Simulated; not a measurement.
# Run report: LiGaO₂, band-structure calculation

The run: band-structure calculation of LiGaO₂ (R-3m, 4 atoms in the cell). Method and program: DFT, PBE, PAW with the program's default frozen-core files, scalar-relativistic, no spin polarisation.

The structure derives from an entry of the Crystallography Open Database. It belongs to a series of runs on one base structure; here: PAW files in place of LAPW. Figures and captions count atoms from 1; the log counts them from 0 in places.

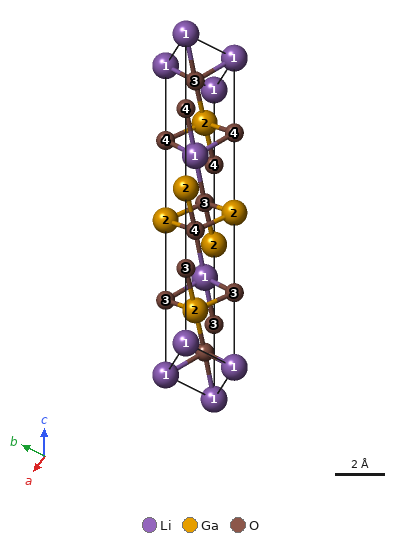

The structure (ball-and-stick view of the cell 3 times as large as that of the calculation, set on its symmetry axes, seen at an oblique angle; atoms are numbered from 1 in the order of the input).

## Summary

| quantity | value |
| --- | --- |
| outcome | converged |
| space group (tolerance 0.01 Å) | R-3m (166) |
| electrons treated | 28 |
| free energy | −5125.4061 eV |
| Fermi energy | 9.536 eV |
| gap on the k-point mesh | 4.11 eV |
| pressure | 6.08 GPa |
| field gradient V_zz (10²¹ V/m²) | Li 0.0264, Ga 1.54, O −2.04, O −2.04 |
| largest force (length of the vector) | 0.290 eV/Å |
| hardware | 1 thread of Arm Neoverse V1, 24 GiB of memory available, shared host |
| wall time | 41 s |
| peak memory | 0.41 GiB |

The cell is under a pressure of 6.1 GPa at this level, so it is not at its volume of zero pressure.

## Input file
```yaml
crystal:
  lattice:
    - [1.4556500524, 0.8404199496, 4.822]
    - [-1.4556500524, 0.8404199496, 4.822]
    - [0.0, -1.6808398992, 4.822]
  atoms:
    - { symbol: Li, position: [0.0, 0.0, 0.0] }
    - { symbol: Ga, position: [0.5, 0.5, 0.5] }
    - { symbol: O, position: [0.2417, 0.2417, 0.2417] }
    - { symbol: O, position: [0.7583, 0.7583, 0.7583] }
kpoints:
  mp_grid: { grid: [10, 10, 10] }
  band_path:
    path:
      - [0.0, 0.0, 0.0]
      - [0.5, 0.5, 0.5]
      - [0.8130823072, 0.1869176928, 0.5]
      - [0.5, -0.1869176928, 0.1869176928]
      - [0.5, 0.0, 0.0]
      - [0.0, 0.0, 0.0]
      - [0.3434588464, -0.3434588464, 0.0]
      - [0.6565411536, 0.0, 0.3434588464]
      - [0.5, 0.0, 0.5]
    npoints: 14
scf:
  occupations: { method: fermi_dirac, width: 0.03 }
hamiltonian:
  xc: pbe
  pseudopotentials: { kind: paw }
output:
  forces: true
  stress: true
  eigenvalues: true
  efg: { contact_densities: true }
  populations: true
  bader: true
  dos: { projected: true, de: 0.2, e_range: [-14, 8] }
  write_density: true
  write_potential: true
  elf: true
  volumetric_format: npy
```

Launch command:
```bash
dft run input.yaml --threads 1 --pin off --max-ram 3072MiB --backend cpu --events-out ev --progress --plain --runs-dir out
```

## The program's output
```
basis.fft_grid_basis auto: the FFT boxes are laid along the combinations [[1, -1, 0], [0, 1, 0], [0, -1, 1]] of the cell's own vectors, 2.911, 5.107 and 2.911 Å long. The dense box has 20×36×20 points. Along the cell's own vectors, as sized, it would have 36×36×36, 3.24 times as many. Of the 12 symmetry operations that the crystal satisfies within crystal.symmetry.tolerance (time reversal apart; of a slab, those that keep its plane) the dense box along the cell's own vectors carries 12, and the one as laid loses 8 of those. basis.fft_grid_basis: typed keeps the cell's own vectors: state it where this run's energies or levels are differenced outside the engine with another run's, or held beside a run that keeps those vectors. Those combinations have planes normal to reciprocal vector 3, as the cell's own vectors have. Each planar average written beside output.write_density, output.write_potential has a row for each plane of the box: 20. The volumetric files lie along those combinations, not along the cell's own vectors: a cube or XSF file states them, and fields.json those of NumPy files.
Engine: dft, aarch64-unknown-linux-gnu
Pseudopotentials: kind: paw
Pseudopotential: Li, paw, valence charge 3, recommended cutoff 420 eV (normal), Li.paw
Pseudopotential: Ga, paw, valence charge 13, recommended cutoff 420 eV (normal), Ga.paw
Pseudopotential: O, paw, valence charge 6, recommended cutoff 420 eV (normal), O.paw
Functional definition: PBE
  parameter kappa = 0.804
  parameter beta = 0.06672455060314922
  exchange = pbe_x(kappa = kappa, mu = beta*pi^2/3)
  correlation = pbe_c(beta = beta)
Crystal: 4 atoms, lattice volume = 35.394 Å³
Basis set: ecut = 420 eV, 677 PW (Γ), FFT grids on a1−a2, a2, −a2+a3, exchange–correlation on 40×72×40 points (8 copies of the dense FFT grid, shifted against one another)
Bands: 18, of which v1, the nominal top of the filled ones, is band 14 counted from 1 (13 counted from 0)
Symmetry: 12 space group operations
Space group: R-3m (ITA 166), of the structure as read, at distance tolerance 3.3e-5 Å
k-points: 116 of 1000
Non-local potential: Li, projectors of the file, l = 0: 3, l = 1: 2, l = 2: 1
Non-local potential: Ga, projectors of the file, l = 0: 2, l = 1: 2, l = 2: 3, l = 3: 1
Non-local potential: O, projectors of the file, l = 0: 2, l = 1: 2, l = 2: 1
PAW form: soft (Blöchl's): semilocal exchange-correlation on the pseudo side does not see the compensation charge
PAW one-centre angular grid: Li, 110 points (default); XC on 64 Gauss nodes
PAW one-centre angular grid: Ga, 590 points (default); XC on 64 Gauss nodes
PAW one-centre angular grid: O, 110 points (default); XC on 64 Gauss nodes
Initial density: superposition of atomic densities (neutral atoms: chi_scale 0, normalization atom), corrected by the library's trained network
Initial wavefunctions: pseudopotential atomic-orbital guess
Functional: x = pbe(κ = 0.804, μ = 0.2195149727645171), c = pbe(β = 0.06672455060314922)
SCF iter   1: F=—  HF=-5125.405907 eV  |F-HF|=—  |Δ(HF+E_count)|=         —  Δρ=1.43e-3  dr2=5.46e-4  ethr=1.77e-3  ⟨swp⟩=5.7  Hψ=9635  notcnv=0
preconditioner: auto → none  [insulator: Δε(μ)=4.105 eV  Ē_g=18.327 eV  σ=0.030 eV  W_gap=1.00  n_scr=10 (ndim 8)  ℏωp=31.8 eV  f_vac=0.000  D(μ)=0.00/eV (n_scr^D=0)  ε∞_Penn≈4.0]
SCF iter   2: F=—  HF=-5125.406030 eV  |F-HF|=—  |Δ(HF+E_count)|=   1.23e-4  Δρ=5.70e-4  dr2=4.71e-5  ethr=1.95e-6  ⟨swp⟩=2.0  Hψ=4032  notcnv=0
SCF iter   3: F=—  HF=-5125.406090 eV  |F-HF|=—  |Δ(HF+E_count)|=   5.99e-5  Δρ=1.42e-4  dr2=1.73e-6  ethr=1.68e-7  ⟨swp⟩=2.0  Hψ=2784  notcnv=0
iter 4 did not close the SCF: its close was put off for the readings that it lacked (scf_convergence_deferred on its scf_iter line)
SCF iter   4: F=-5125.406098 eV  HF=-5125.406098 eV  |F-HF|=7.43e-8  |Δ(HF+E_count)|=   7.99e-6  Δρ=2.14e-5  dr2=7.98e-8  ethr=6.17e-9  ⟨swp⟩=2.0  Hψ=3597  notcnv=0
iter 5 did not close the SCF: its close was put off for the readings that it lacked (scf_convergence_deferred on its scf_iter line)
SCF iter   5: F=-5125.406098 eV  HF=-5125.406098 eV  |F-HF|=6.42e-9  |Δ(HF+E_count)|=  9.90e-10  Δρ=5.62e-6  dr2=7.37e-9  ethr=2.85e-10  ⟨swp⟩=2.0  Hψ=3533  notcnv=0
SCF iter   6: F=-5125.406098 eV  HF=-5125.406098 eV  |F-HF|=9.65e-10  |Δ(HF+E_count)|=  5.55e-11  Δρ=1.86e-6  dr2=4.41e-10  ethr=2.63e-11  ⟨swp⟩=4.6  Hψ=10943  notcnv=0
SCF 1 converged in 6 iterations: F = -5125.406098 eV  dr2 = 4.41e-10
  greatest PAW one-centre occupation: 1.000 electrons in one spin orbital (limit 2), on the Li atom at site 0 (counted from 0), in its partial waves of l = 0
NSCF: frozen V_eff on 113 k-points
SCF converged after 6 iterations
Free energy (F): -5125.406098 eV
Harris-Foulkes:  -5125.406098 eV  (|F-HF|=9.65e-10)
Internal energy: -5125.406098 eV  (E = F + TS)
E sigma→0 (E₀):  -5125.406098 eV
Fermi energy:    9.536320 eV
--- Per-component energies (eV) ---
  E_band       = -94.200128
  E_kinetic    = 492.612962
  E_local      = -2722.998531  (includes V_loc(G=0)·N_el)
  E_nonlocal   = 496.656230
  E_hartree    = 1206.765648
  E_xc         = -227.756470
  E_vxc        = -261.207646  (∫ρ·V_xc dr)
  E_paw        = -2336.409628  (= ΣΔE_a)
  E_vpaw       = -512.799163  (= ΣTr[D̂ρ^β])
  E_aug_tail   = 0.004678  (compensation charges beyond the density's cutoff)
  E_ewald      = -2034.280986
  E_smearing   = -0.000000  (= −TS)
  E_closure    = -0.000000  (closes the sum)
  Σ components = -5125.406098   (vs F -5125.406098, Δ=0.00e0)
--- Forces (eV/Å), atoms counted from 1 ---
  atom   1  Li     0.00000000     0.00000000    -0.00000000
  atom   2  Ga     0.00000000     0.00000000     0.00000000
  atom   3  O      0.00000000    -0.00000000     0.29015519
  atom   4  O      0.00000000     0.00000000    -0.29015519
  max |Σ_I F_I| component: 5.55e-17 eV/Å
--- Stress (GPa, compression-positive) ---
        6.582639       0.000000       0.000000
        0.000000       6.582639       0.000000
        0.000000       0.000000       5.086230
  P = ⅓ Tr σ = 6.0838 GPa (60.838 kbar)
--- PAW observables at the nuclei: V_zz in 10²¹ V/m², potentials from the cell's mean, atoms counted from 1 ---
  atom   1  Li V_zz =    +0.026381   η = 0.0000   by run symmetry: allowed
            electrostatic potential = -172.580971 V   contact ρ = 94.449616 e/Å³
  atom   2  Ga V_zz =    +1.539645   η = 0.0000   by run symmetry: allowed
            electrostatic potential = -4132.645604 V   contact ρ = 187383.539093 e/Å³
  atom   3  O  V_zz =    -2.041302   η = 0.0000   by run symmetry: allowed
            electrostatic potential = -624.567240 V   contact ρ = 2156.984227 e/Å³
  atom   4  O  V_zz =    -2.041302   η = 0.0000   by run symmetry: allowed
            electrostatic potential = -624.567240 V   contact ρ = 2156.984227 e/Å³
--- Band table (eV; the first three rows and the last of 116) ---
  k-point 0: bands = ["-35.3698", "-10.9094", "-9.0281", "-5.0578", "-5.0578", "-5.0007", "-4.7637", "-4.7637", "2.6411", "7.0429", "7.0429", "7.1999", "7.2579", "7.2579", "11.5371", "14.4649", "20.3154", "21.0499"]
  k-point 1: bands = ["-35.3674", "-10.7893", "-9.0352", "-5.0311", "-5.0105", "-4.9754", "-4.7683", "-4.7485", "2.6892", "6.3234", "6.8138", "6.8220", "7.2380", "7.2867", "12.1157", "15.0533", "19.9173", "20.6752"]
  k-point 2: bands = ["-35.3612", "-10.4543", "-9.0559", "-4.9741", "-4.9702", "-4.8936", "-4.7693", "-4.6274", "2.7864", "4.9666", "5.9084", "6.3893", "7.1554", "7.2340", "13.2699", "16.2452", "18.8667", "20.1960"]
  k-point 115: bands = ["-35.3697", "-10.7945", "-9.2306", "-5.0573", "-5.0573", "-4.9741", "-4.7636", "-4.7636", "3.5588", "5.6775", "6.9652", "6.9652", "7.3195", "7.3195", "12.6377", "14.8290", "20.0869", "21.8188"]
--- Löwdin populations: 4 sites ---
  site symbol       q [e]
     0     Li      2.2047
     1     Ga     12.1002
     2      O      6.7879
     3      O      6.7879
  spilling = 0.004258 (of n_electrons = 28.000000)
--- Bader charges: 4 sites ---
  site symbol  charge [e]  shift [e]
     0     Li      0.8932     0.0007
     1     Ga      1.8576     0.0111
     2      O     -1.3754     0.0059
     3      O     -1.3754     0.0059
  estimated error of the sums over rays = 6.0e-4 e
```

## File bader_charges.tsv
```
# site	symbol	x_ang	y_ang	z_ang	partial_charge_e	electrons	volume_ang3	relative_density_drop	shared_charge_e	partial_wave_shift_e
# quadrature_error_electrons = 6.0e-4
0	Li	0.0000	0.0000	0.0000	0.89322	2.10678	3.04	-	0.89322	0.00073
1	Ga	0.0000	0.0000	7.2330	1.85756	29.14244	7.15	-	1.85756	0.01112
2	O	0.0000	0.0000	3.4964	-1.37540	9.37540	12.60	-	-1.37540	0.00592
3	O	0.0000	0.0000	10.9696	-1.37539	9.37539	12.60	-	-1.37539	0.00592
```

## File populations.tsv
```
# site	symbol	l	j	q
# orbitals = lowdin
# n_electrons = 28.000000
# spilling = 0.004258
0	Li	0_1S	-	1.932710
0	Li	0_2S	-	0.272038
1	Ga	0_4S	-	0.735529
1	Ga	1_4P	-	1.370981
1	Ga	2_3D	-	9.993669
2	O	0_2S	-	1.702694
2	O	1_2P	-	5.085228
3	O	0_2S	-	1.702694
3	O	1_2P	-	5.085228
```

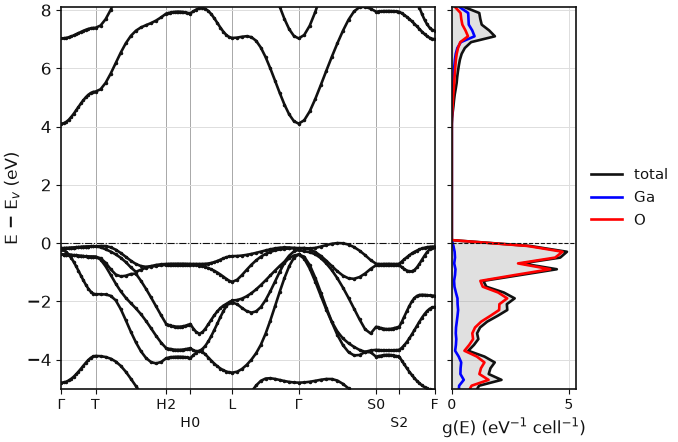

Band structure along Γ–T–H2–H0–L–Γ–S0–S2–F and density of states (projected on Löwdin-orthogonalised atomic shells), with energies from the valence-band top. There is a gap of 4.10 eV on this path, indirect, from between Γ and S0 to Γ.

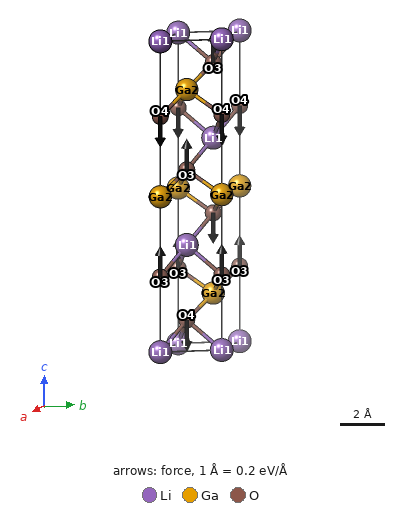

Forces on the atoms as black arrows (ball-and-stick view of the cell 3 times as large as that of the calculation, set on its symmetry axes, seen slightly off an axis; atoms are numbered from 1 in the order of the input). The largest act on O3, O4 (0.29 eV/Å). The geometry is not a stationary point of this energy.

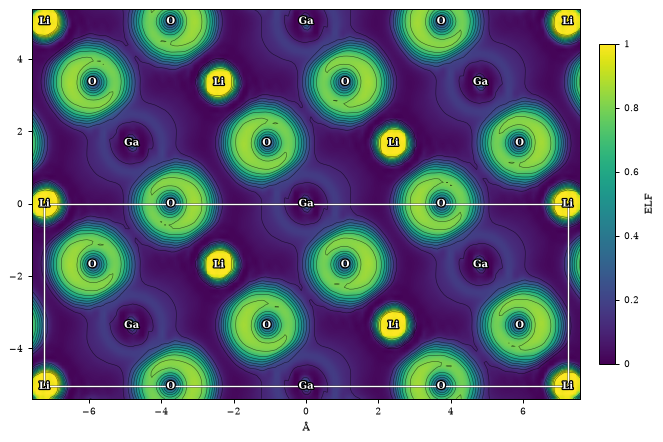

ELF on the (110) plane of the conventional cell. Atoms in the plane: Li, Ga and O. Ga–O (2.00 Å): the ELF is about 0.30 at the midpoint. Li–O (2.14 Å): the ELF is about 0.45 at the midpoint. The strong features right at Li lie inside the PAW spheres (semicore, d or f shells) and say nothing about bonding. The fields are those of the smooth PAW valence density.

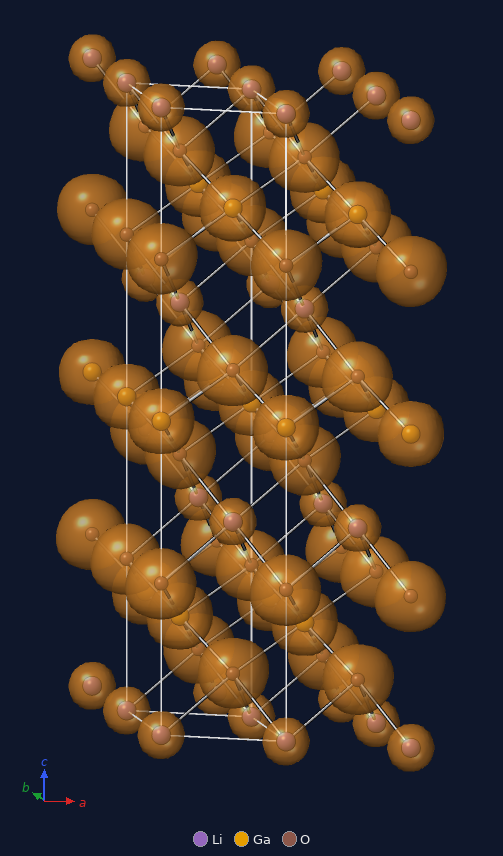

Isosurface of the valence electron density at 0.8 e/Å³ (orange), seen slightly off an axis. Sticks mark near contacts. The outline is the cell set on symmetry axes. At this value the density breaks into separate islands; it holds about 75 % of the electrons treated as valence (semicore included). It is pinched off along the Ga–O (2.00 Å) and Li–O (2.14 Å) contacts. On the grid the lowest density along these lines, outside the cores, is 0.58 e/Å³ (Ga–O, 2.00 Å) and 0.17 e/Å³ (Li–O, 2.14 Å).
